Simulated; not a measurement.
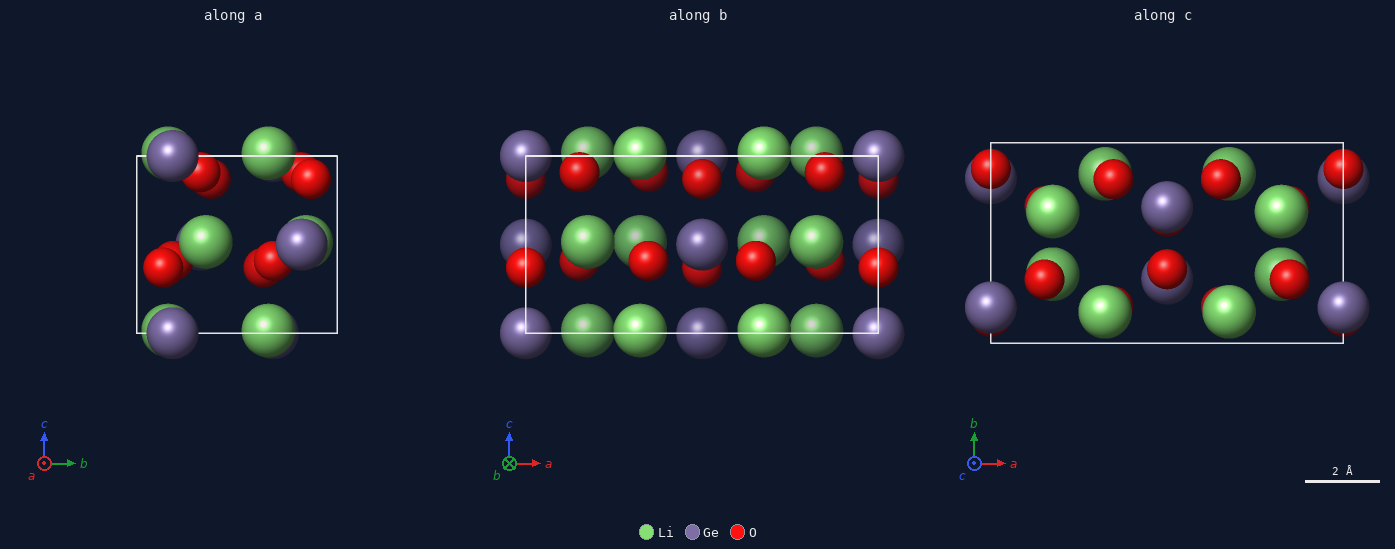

We look at a spheres-only model of the crystal along the a axis, along the b axis and along the c axis. Lines trace the edges of the conventional unit cell.

> Work out the formula from the picture.

Li2GeO3. The cell holds 8 Li, 4 Ge, 12 O, counting shared atoms by their share.

> Identify the Bravais lattice.

Base-centred orthorhombic.

The initial geometry was a structure as deposited in the Crystallography Open Database. Earlier steps of the study may have refined or changed the cell and positions. It went into a calculation with the program.

At this level of theory the cell isn't at rest (compressed, at 6 GPa and force components up to 0.7 eV/Å), so its distances can differ from those at equilibrium, the more so the softer the solid.

Time and hardware: the PBE single point behind this (12 atoms in its input) took 2.7 s of wall time on 2 threads of Intel Xeon 6975P-C (Granite Rapids), with a peak memory of 0.55 GiB. The host was shared, so the time is rough. The program was a development build.
